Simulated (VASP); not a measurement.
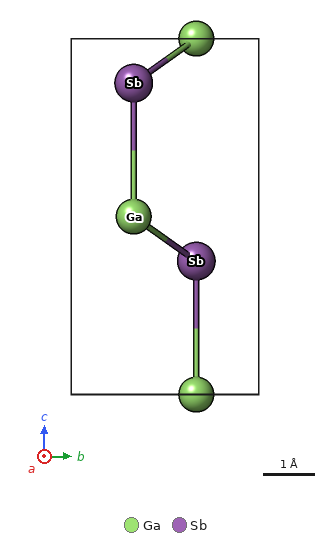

**Figure 1.** The input geometry (ball-and-stick view of the cell of the calculation, along the a axis).

## Run report: GaSb, single-point calculation

System: GaSb (P6₃mc, 4 atoms in the cell).
Method: Kohn-Sham DFT of a periodic cell, PBE, VASP PAW PBE potentials, recommended, no spin polarisation (VASP 6.6.1).

The structure derives from a Materials Project entry. It belongs to a series of runs on one base structure; here: Al -> Ga, P -> Sb on all its sites.

**OSZICAR**
```
N       E                     dE             d eps       ncg     rms          rms(c)
DAV:   1     0.240063612913E+03    0.24006E+03   -0.16448E+04  1092   0.178E+03
DAV:   2     0.123932041183E+02   -0.22767E+03   -0.21986E+03  1204   0.412E+02
DAV:   3    -0.138107518441E+02   -0.26204E+02   -0.25905E+02  1392   0.118E+02
DAV:   4    -0.146136143945E+02   -0.80286E+00   -0.80068E+00  1264   0.217E+01
DAV:   5    -0.146349475550E+02   -0.21333E-01   -0.21323E-01  1488   0.339E+00    0.486E+00
RMM:   6    -0.145342147812E+02    0.10073E+00   -0.14065E-01  1511   0.327E+00    0.290E+00
RMM:   7    -0.145014658192E+02    0.32749E-01   -0.12320E-01  1428   0.214E+00    0.342E-01
RMM:   8    -0.145033360393E+02   -0.18702E-02   -0.24359E-02  1562   0.115E+00    0.121E-01
RMM:   9    -0.145045433280E+02   -0.12073E-02   -0.56667E-03  1449   0.509E-01    0.404E-02
RMM:  10    -0.145045425499E+02    0.77812E-06   -0.11437E-03  1682   0.231E-01    0.400E-02
RMM:  11    -0.145046522095E+02   -0.10966E-03   -0.29840E-04  1422   0.119E-01    0.139E-02
RMM:  12    -0.145046474641E+02    0.47454E-05   -0.78360E-05  1741   0.672E-02    0.419E-03
RMM:  13    -0.145046498939E+02   -0.24297E-05   -0.16208E-05  1801   0.314E-02    0.202E-03
RMM:  14    -0.145046499999E+02   -0.10602E-06   -0.32832E-06  1696   0.154E-02    0.940E-04
RMM:  15    -0.145046499350E+02    0.64904E-07   -0.95705E-07  1568   0.824E-03
   1 F= -.14504650E+02 E0= -.14504365E+02  d E =-.570719E-03
```

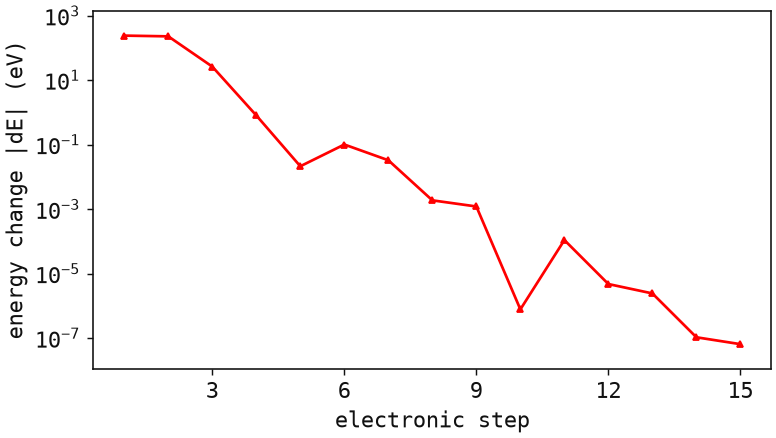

**Figure 2.** Convergence of the self-consistent field: energy change |dE| against the electronic step. It takes 15 electronic steps. The density is held fixed in the first few steps, and dE rises again when its update begins.

**Parts of OUTCAR**
```
PREC = Accurate
   ENCUT = 520
   EDIFF = 1E-7
   ISMEAR = 0
   LREAL = False
   LASPH = True
   NELM = 100
   ISIF = 2
   GGA = PE

 ion  position               nearest neighbor table
   1  0.333  0.667  0.000-   4 2.61   4 2.61   4 2.61   3 2.62
   2  0.667  0.333  0.500-   3 2.61   3 2.61   3 2.61   4 2.62
   3  0.333  0.667  0.375-   2 2.61   2 2.61   2 2.61   1 2.62
   4  0.667  0.333  0.875-   1 2.61   1 2.61   1 2.61   2 2.62

  LATTYP: Found a hexagonal cell.
 ALAT       =     4.2526197586
 C/A-ratio  =     1.6413225715

  Lattice vectors:

 A1 = (   4.2526197586,   0.0000000000,   0.0000000000)
 A2 = (  -2.1263098794,   3.6828767436,   0.0000000000)
 A3 = (   0.0000000000,   0.0000000000,   6.9799207979)

Analysis of symmetry for initial positions (statically):
=====================================================================
 Subroutine PRICEL returns:
 Original cell was already a primitive cell.

 Routine SETGRP: Setting up the symmetry group for a
 hexagonal supercell.

 Subroutine GETGRP returns: Found 12 space group operations
 (whereof  6 operations were pure point group operations)
 out of a pool of 24 trial point group operations.

The static configuration has the point symmetry C_3v.
 The point group associated with its full space group is C_6v.

Analysis of symmetry for dynamics (positions and initial velocities):
=====================================================================
 Subroutine PRICEL returns:
 Original cell was already a primitive cell.

 Routine SETGRP: Setting up the symmetry group for a
 hexagonal supercell.

 Subroutine GETGRP returns: Found 12 space group operations
 (whereof  6 operations were pure point group operations)
 out of a pool of 24 trial point group operations.

The dynamic configuration has the point symmetry C_3v.
 The point group associated with its full space group is C_6v.

 Subroutine INISYM returns: Found 12 space group operations
 (whereof  6 operations are pure point group operations),
 and found     1 'primitive' translations

----------------------------------------------------------------------------------------

                                     Primitive cell

  volume of cell :     109.3186

  direct lattice vectors                    reciprocal lattice vectors
     4.252619759  0.000000000  0.000000000     0.235149168  0.135763436  0.000000000
    -2.126309879  3.682876744  0.000000000     0.000000000  0.271526871  0.000000000
     0.000000000  0.000000000  6.979920798     0.000000000  0.000000000  0.143268101

  length of vectors
     4.252619759  4.252619759  6.979920798     0.271526871  0.271526871  0.143268101

  position of ions in fractional coordinates (direct lattice)
     0.333333333  0.666666667  0.000046839
     0.666666667  0.333333333  0.500046839
     0.333333333  0.666666667  0.374953161
     0.666666667  0.333333333  0.874953161

  ion indices of the primitive-cell ions
   primitive index   ion index
                 1           1
                 2           2
                 3           3
                 4           4

----------------------------------------------------------------------------------------

 KPOINTS: Automatic mesh

Automatic generation of k-mesh.
 Grid dimensions read from file:
 generate k-points for:    6    6    4

 Generating k-lattice:

  Cartesian coordinates                     Fractional coordinates (reciprocal lattice)
     0.039191528  0.022627239  0.000000000     0.166666667  0.000000000  0.000000000
     0.000000000  0.045254479  0.000000000     0.000000000  0.166666667  0.000000000
     0.000000000  0.000000000  0.035817025     0.000000000  0.000000000  0.250000000

  Length of vectors
     0.045254479  0.045254479  0.035817025

  Shift w.r.t. Gamma in fractional coordinates (k-lattice)
     0.000000000  0.000000000  0.000000000

 Subroutine IBZKPT returns following result:
 ===========================================

 Found     21 irreducible k-points:

 Following reciprocal coordinates:
            Coordinates               Weight
  0.000000  0.000000  0.000000      1.000000
  0.166667  0.000000  0.000000      6.000000
  0.333333  0.000000  0.000000      6.000000
  0.500000  0.000000  0.000000      3.000000
  0.166667  0.166667  0.000000      6.000000
  0.333333  0.166667  0.000000     12.000000
  0.333333  0.333333  0.000000      2.000000
  0.000000  0.000000  0.250000      2.000000
  0.166667  0.000000  0.250000     12.000000
  0.333333  0.000000  0.250000     12.000000
  0.500000  0.000000  0.250000      6.000000
  0.166667  0.166667  0.250000     12.000000
  0.333333  0.166667  0.250000     24.000000
  0.333333  0.333333  0.250000      4.000000
  0.000000  0.000000  0.500000      1.000000
  0.166667  0.000000  0.500000      6.000000
  0.333333  0.000000  0.500000      6.000000
  0.500000  0.000000  0.500000      3.000000
  0.166667  0.166667  0.500000      6.000000
  0.333333  0.166667  0.500000     12.000000
  0.333333  0.333333  0.500000      2.000000
   k-points           NKPTS =     21   k-points in BZ     NKDIM =     21   number of bands    NBANDS=     26
   number of dos      NEDOS =    301   number of ions     NIONS =      4
   total plane-waves  NPLWV =  55296
   dimension x,y,z NGX =    32 NGY =   32 NGZ =   54
   dimension x,y,z NGXF=    64 NGYF=   64 NGZF=  108
   ions per type =               2   2
   NGX,Y,Z   is equivalent  to a cutoff of  12.51, 12.51, 12.86 a.u.
   NGXF,Y,Z  is equivalent  to a cutoff of  25.02, 25.02, 25.72 a.u.
 SYSTEM =  unknown system
   PREC   = accura    normal or accurate (medium, high low for compatibility)
   ISTART =      0    job   : 0-new  1-cont  2-samecut
   ICHARG =      2    charge: 1-file 2-atom 10-const
   ISPIN  =      1    spin polarized calculation?
   LNONCOLLINEAR =      F non collinear calculations
   LSORBIT =      F    spin-orbit coupling
   LASPH  =      T    aspherical Exc in radial PAW
   ENCUT  =  520.0 eV  38.22 Ry    6.18 a.u.   7.91  7.91 12.98*2*pi/ulx,y,z
   NELM   =    100;   NELMIN=  2; NELMDL= -5     # of ELM steps
   EDIFF  = 0.1E-06   stopping-criterion for ELM
   LREAL  =      F    real-space projection
   EDIFFG = 0.1E-05   stopping-criterion for IOM
   NSW    =      0    number of steps for IOM
   IBRION =     -1    ionic relax: 0-MD 1-quasi-New 2-CG
   NFREE  =      0    steps in history (QN), initial steepest desc. (CG)
   ISIF   =      2    stress and relaxation
   ISYM   =      2    0-nonsym 1-usesym 2-fastsym
   POTIM  = 0.5000    time-step for ionic-motion
   TEBEG  =    0.0;   TEEND  =   0.0 temperature during run
   PSTRESS=    0.0 pullay stress
   NELECT =      36.0000    total number of electrons
   NUPDOWN=      -1.0000    fix difference up-down
   EMIN   =  10.00;   EMAX   =-10.00  energy-range for DOS
   EFERMI =   0.00;   METHOD = LEGACY
   ISMEAR =     0;   SIGMA  =   0.10  broadening in eV -4-tet -1-fermi 0-gaus
   EFERMI_NEDOS =   21; number of points for ismear=-14 and -15
   IALGO  =     68    algorithm
   IMIX   =      4    mixing-type and parameters
     AMIX     =   0.40;   BMIX     =  1.00
     AMIX_MAG =   1.60;   BMIX_MAG =  1.00
  volume/ion in A,a.u.               =      27.33       184.43
  Fermi-wavevector in a.u.,A,eV,Ry     =   1.130518  2.136370 17.389219  1.278072
  Thomas-Fermi vector in A             =   2.267215
   LORBIT       =      0    0 simple, 1 ext, 2 COOP (PROOUT), +10 PAW based schemes
   GGA     = PE    functional components
   LHFCALC =     F    Hartree Fock is set to
   AEXX    =    0.0000 exact exchange contribution
   IVDW    =     0    specifies the selected vdW correction
   LEPSILON=     F    determine dielectric tensor
   LRPA    =     F    only Hartree local field effects (RPA)
 non-spin polarized calculation
 RMM-DIIS sequential band-by-band and
 Gauss-broadening in eV      SIGMA  =   0.10
  energy-cutoff  :      520.00
  volume of cell :      109.32
 maximum number of plane-waves:      2970
 NGX is ok and might be reduce to    32
   NGX = 15   NGY = 15   NGZ = 25

 number of electron      36.0000002 magnetization

 Free energy of the ion-electron system (eV)
  ---------------------------------------------------
  ext. energy  EPLUGINS =         0.00000000
  ---------------------------------------------------
  free energy    TOTEN  =       -14.50464993 eV

  energy without entropy =      -14.50407922  energy(sigma->0) =      -14.50436458

 E-fermi :   5.5568     XC(G=0):  -9.2860     alpha+bet :-10.5621

 val. band max:        5.4612521266   @ k =   0.0000   0.0000   0.0000
 cond. band min:       5.6225863758   @ k =   0.0000   0.0000   0.0000
 fundamental gap:      0.1613342492
 Fermi energy:         5.5568137994

 k-point     1 :       0.0000    0.0000    0.0000
  band No.  band energies     occupation
      1      -9.8195      2.00000
      2      -9.7857      2.00000
      3      -9.7829      2.00000
      4      -9.7829      2.00000
      5      -9.7737      2.00000
      6      -9.7737      2.00000
      7      -9.7311      2.00000
      8      -9.7311      2.00000
      9      -9.7259      2.00000
     10      -9.7259      2.00000
     11      -6.4592      2.00000
     12      -4.7133      2.00000
     13      -1.2368      2.00000
     14       4.0827      2.00000
     15       4.0827      2.00000
     16       5.2896      1.99984
     17       5.4613      1.82345
     18       5.4613      1.82345
     19       5.6226      0.35229
     20       5.8466      0.00004
     21       7.9347      0.00000
     22       7.9347      0.00000
     23       8.3674      0.00000
     24       9.8728      0.00000
     25       9.8728      0.00000
     26      11.0398      0.00000

 k-point     2 :       0.1667    0.0000    0.0000
  band No.  band energies     occupation
      1      -9.8244      2.00000
      2      -9.7925      2.00000
      3      -9.7819      2.00000
      4      -9.7795      2.00000
      5      -9.7694      2.00000
      6      -9.7693      2.00000
      7      -9.7329      2.00000
      8      -9.7312      2.00000
      9      -9.7279      2.00000
     10      -9.7251      2.00000
     11      -6.1922      2.00000
     12      -4.4769      2.00000
     13      -1.1750      2.00000
     14       2.3261      2.00000
     15       3.1388      2.00000
     16       3.5855      2.00000
     17       4.8245      2.00000
     18       5.0399      2.00000
     19       6.6159      0.00000
     20       7.1806      0.00000
     21       8.3824      0.00000
     22       8.5394      0.00000
     23       8.7854      0.00000
     24      10.3675      0.00000
     25      10.8272      0.00000
     26      10.8934      0.00000

 k-point     3 :       0.3333    0.0000    0.0000
  band No.  band energies     occupation
      1      -9.8332      2.00000
      2      -9.8108      2.00000
      3      -9.7755      2.00000
      4      -9.7737      2.00000
      5      -9.7614      2.00000
      6      -9.7609      2.00000
      7      -9.7367      2.00000
      8      -9.7313      2.00000
      9      -9.7295      2.00000
     10      -9.7235      2.00000
     11      -5.4555      2.00000
     12      -3.9284      2.00000
     13      -1.4280      2.00000
     14       0.8134      2.00000
     15       1.1913      2.00000
     16       2.8983      2.00000
     17       3.6934      2.00000
     18       4.3899      2.00000
     19       6.3541      0.00000
     20       7.3399      0.00000
     21       8.8628      0.00000
     22       9.0948      0.00000
     23       9.2674      0.00000
     24      11.7323      0.00000
     25      11.8248      0.00000
     26      12.1777      0.00000

 k-point     4 :       0.5000    0.0000    0.0000
  band No.  band energies     occupation
      1      -9.8370      2.00000
      2      -9.8202      2.00000
      3      -9.7726      2.00000
      4      -9.7715      2.00000
      5      -9.7578      2.00000
      6      -9.7568      2.00000
      7      -9.7388      2.00000
      8      -9.7328      2.00000
      9      -9.7278      2.00000
     10      -9.7225      2.00000
     11      -4.7760      2.00000
     12      -3.8151      2.00000
     13      -1.6245      2.00000
     14      -0.4498      2.00000
     15       1.3141      2.00000
     16       2.6297      2.00000
     17       2.9381      2.00000
     18       4.1273      2.00000
     19       6.1669      0.00000
     20       7.2196      0.00000
     21       8.8349      0.00000
     22       9.1184      0.00000
     23       9.8390      0.00000
     24      10.8314      0.00000
     25      12.4796      0.00000
     26      12.7247      0.00000

 k-point     5 :       0.1667    0.1667    0.0000
  band No.  band energies     occupation
      1      -9.8303      2.00000
      2      -9.8060      2.00000
      3      -9.7764      2.00000
      4      -9.7757      2.00000
      5      -9.7639      2.00000
      6      -9.7635      2.00000
      7      -9.7340      2.00000
      8      -9.7328      2.00000
      9      -9.7286      2.00000
     10      -9.7249      2.00000
     11      -5.6846      2.00000
     12      -4.0705      2.00000
     13      -1.2685      2.00000
     14       1.4733      2.00000
     15       1.4838      2.00000
     16       2.4969      2.00000
     17       4.0545      2.00000
     18       4.1503      2.00000
     19       7.6796      0.00000
     20       7.7263      0.00000
     21       8.4592      0.00000
     22       8.7521      0.00000
     23       9.7681      0.00000
     24      10.1585      0.00000
     25      10.6767      0.00000
     26      12.3881      0.00000

 [... the levels of 15 k-points are left out ...]

 k-point    21 :       0.3333    0.3333    0.5000
  band No.  band energies     occupation
      1      -9.8268      2.00000
      2      -9.8268      2.00000
      3      -9.7655      2.00000
      4      -9.7655      2.00000
      5      -9.7654      2.00000
      6      -9.7654      2.00000
      7      -9.7309      2.00000
      8      -9.7309      2.00000
      9      -9.7305      2.00000
     10      -9.7305      2.00000
     11      -4.0263      2.00000
     12      -4.0263      2.00000
     13      -1.4667      2.00000
     14      -1.4667      2.00000
     15       1.5801      2.00000
     16       1.5801      2.00000
     17       3.6243      2.00000
     18       3.6243      2.00000
     19       6.8984      0.00000
     20       6.8984      0.00000
     21       9.4393      0.00000
     22       9.4393      0.00000
     23      10.8297      0.00000
     24      10.8301      0.00000
     25      11.7481      0.00000
     26      12.0834      0.00000

------------------------ aborting loop because EDIFF is reached ----------------------------------------

  FORCE on cell =-STRESS in cart. coord.  units (eV):
  Direction    XX          YY          ZZ          XY          YZ          ZX
  --------------------------------------------------------------------------------------
  -------------------------------------------------------------------------------------
  Total        3.5248631      3.5248631      3.6299032     -0.0000000      0.0000000     -0.0000000
  in kB       51.6604995     51.6604995     53.1999709     -0.0000000      0.0000000     -0.0000000
  external PRESSURE =      52.1736566 kB  Pullay stress =       0.0000000 kB

 VOLUME and BASIS-vectors are now :
 -----------------------------------------------------------------------------
  energy-cutoff  :      520.00
  volume of cell :      109.32
      direct lattice vectors                 reciprocal lattice vectors
     4.252619759  0.000000000  0.000000000     0.235149168  0.135763436  0.000000000
    -2.126309879  3.682876744  0.000000000     0.000000000  0.271526871  0.000000000
     0.000000000  0.000000000  6.979920798     0.000000000  0.000000000  0.143268101

 POSITION                                       TOTAL-FORCE (eV/Angst)
 -----------------------------------------------------------------------------------
     -0.00000      2.45525      0.00033        -0.000000      0.000000      0.033123
      2.12631      1.22763      3.49029        -0.000000     -0.000000      0.033123
     -0.00000      2.45525      2.61714         0.000000      0.000000     -0.033123
      2.12631      1.22763      6.10710         0.000000      0.000000     -0.033123
 -----------------------------------------------------------------------------------
    total drift:                               -0.000000     -0.000001     -0.000190

  FREE ENERGIE OF THE ION-ELECTRON SYSTEM (eV)
  ---------------------------------------------------
  free  energy   TOTEN  =       -14.5046499350 eV

  energy  without entropy=      -14.5040792159  energy(sigma->0) =      -14.50436458
```

**CONTCAR**
```
GaSb
   1.00000000000000
     4.2526197585999999    0.0000000000000000    0.0000000000000000
    -2.1263098793999999    3.6828767436000001    0.0000000000000000
     0.0000000000000000    0.0000000000000000    6.9799207979000002
  Ga              Sb
     2     2
Direct
     0.3333333332999970    0.6666666667000030    0.0000468388999977
     0.6666666667000030    0.3333333332999970    0.5000468388999977
     0.3333333332999970    0.6666666667000030    0.3749531611000023
     0.6666666667000030    0.3333333332999970    0.8749531611000023

  0.00000000E+00  0.00000000E+00  0.00000000E+00
  0.00000000E+00  0.00000000E+00  0.00000000E+00
  0.00000000E+00  0.00000000E+00  0.00000000E+00
  0.00000000E+00  0.00000000E+00  0.00000000E+00
```

The run was set up as follows.

**INCAR**
```
PREC     = Accurate       # precision mode
ENCUT    = 520            # plane-wave cutoff, eV
EDIFF    = 1E-7           # SCF threshold, eV
ISMEAR   = 0              # smearing method
SIGMA    = 0.1            # smearing width, eV
LREAL    = False          # projectors in reciprocal space
LASPH    = True           # aspherical terms in the spheres
NELM     = 100            # most SCF steps
ALGO     = Fast           # electronic algorithm
ISIF     = 2              # what is computed and relaxed
LWAVE    = False          # write WAVECAR
LCHARG   = False          # write CHGCAR
GGA      = PE             # functional
NBANDS   = 26             # bands
```

**KPOINTS**
```
Automatic mesh
0
Gamma
  6 6 4
```

**POSCAR**
```
GaSb
1.0
    4.2526197586      0.0000000000      0.0000000000
   -2.1263098794      3.6828767436      0.0000000000
    0.0000000000      0.0000000000      6.9799207979
Ga Sb
2 2
Direct
    0.3333333333      0.6666666667      0.0000468389
    0.6666666667      0.3333333333      0.5000468389
    0.3333333333      0.6666666667      0.3749531611
    0.6666666667      0.3333333333      0.8749531611
```

Run as:
```bash
cat potpaw_PBE.64/Ga_d/POTCAR potpaw_PBE.64/Sb/POTCAR > POTCAR
mpirun -np 1 vasp_std > vasp.out
```

**Summary**

```json
{"quantity": "outcome", "value": "converged"}
{"quantity": "space group (tolerance 0.01 Å)", "value": "P6₃mc (186)"}
{"quantity": "electrons treated", "value": "36"}
{"quantity": "free energy", "value": "−14.5046 eV"}
{"quantity": "Fermi energy", "value": "5.557 eV"}
{"quantity": "gap on the k-point mesh", "value": "0.16 eV"}
{"quantity": "pressure", "value": "5.22 GPa"}
{"quantity": "largest force (length of the vector)", "value": "0.033 eV/Å"}
{"quantity": "hardware", "value": "1 thread of Intel Xeon (Granite Rapids), 64 GiB of memory available, shared host"}
{"quantity": "wall time", "value": "32 s"}
{"quantity": "peak memory", "value": "0.24 GiB"}
```

**Remarks**

The cell is under a pressure of 5.2 GPa at this level, so it is not at its volume of zero pressure.
